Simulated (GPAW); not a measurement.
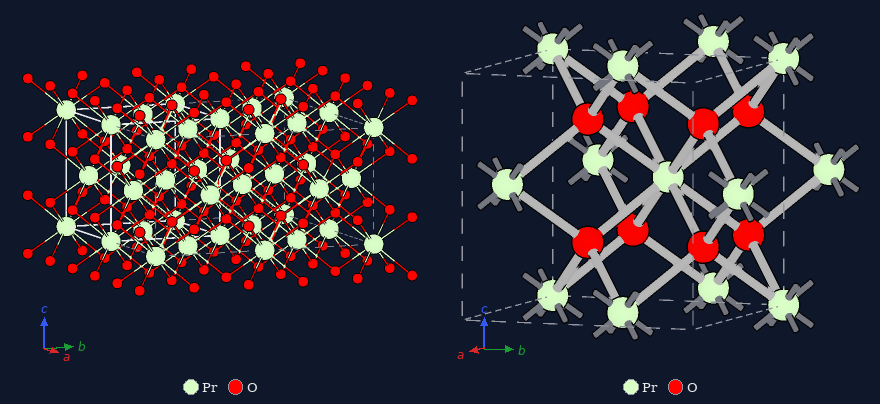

Left: the structure. Right: its underlying net. Nodes are coloured by element. Short stubs are edges that leave the cut-out.

PrO2 (space group Fm-3m, No. 225): an entry of the Crystallography Open Database, as set up for an electronic-structure calculation.

Bonds are taken as O–Pr below 2.6 Å. Atoms with one bond or none are removed and atoms with two bonds are replaced by edges, until no such atom is left.

The result is a binodal (4,8)-connected, three-periodic net: O is a 4-connected node; Pr is an 8-connected node, in the ratio 2:1. It is the flu net, known from fluorite. It is a single net, without interpenetration.

| node | links | point symbol | coordination sequence |
| --- | --- | --- | --- |
| O | 4 | 4⁶ | 4 22 24 82 64 |
| Pr | 8 | 4¹²·6¹²·8⁴ | 8 12 48 42 128 |

Cost: the PBE single point behind this (3 atoms in its input) took 2.2 min on one thread of Arm Neoverse V1. The host was shared with other jobs.
